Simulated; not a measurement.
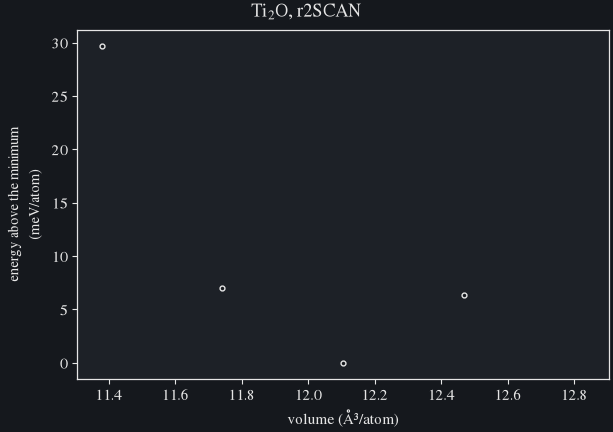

The plot gives the computed energy above the minimum against volume for Ti₂O, space group P-3m1 (No. 164).

Cell as given: a = 2.951 Å, b = 2.951 Å, c = 4.814 Å, α = 90.00°, β = 90.00°, γ = 120.00°; 3 atoms.

Method: third-order Birch-Murnaghan fit to density functional energies at scaled volumes of the given relaxed cell, shape and atoms relaxed at each volume (as far as symmetry leaves them free); energies count from the fitted minimum; plane waves with PAW datasets, Γ-centred k mesh. Level: r2SCAN, no spin polarisation.

| setting | value |
| --- | --- |
| wave cutoff | 500 eV |
| k mesh | 18×18×10 |
| occupations | Gaussian |
| smearing width | 0.1 eV |

The point at volume 12.832 Å³/atom is left out of the plot. What does the calculation give there?

```tsv
volume (Å³/atom)	energy above the minimum (meV/atom)
12.832	24.4
```

Caveats: no spin polarisation, a magnetic state may lie lower.

Time and hardware: 5 of the runs behind this (inputs of 3 atoms) took 1.9 to 2.9 min of wall time each (median 2.2 min), on one thread of Intel Xeon Platinum 8259CL (Skylake/Cascade Lake). The hosts were shared, so the times are rough. The program was a development build.
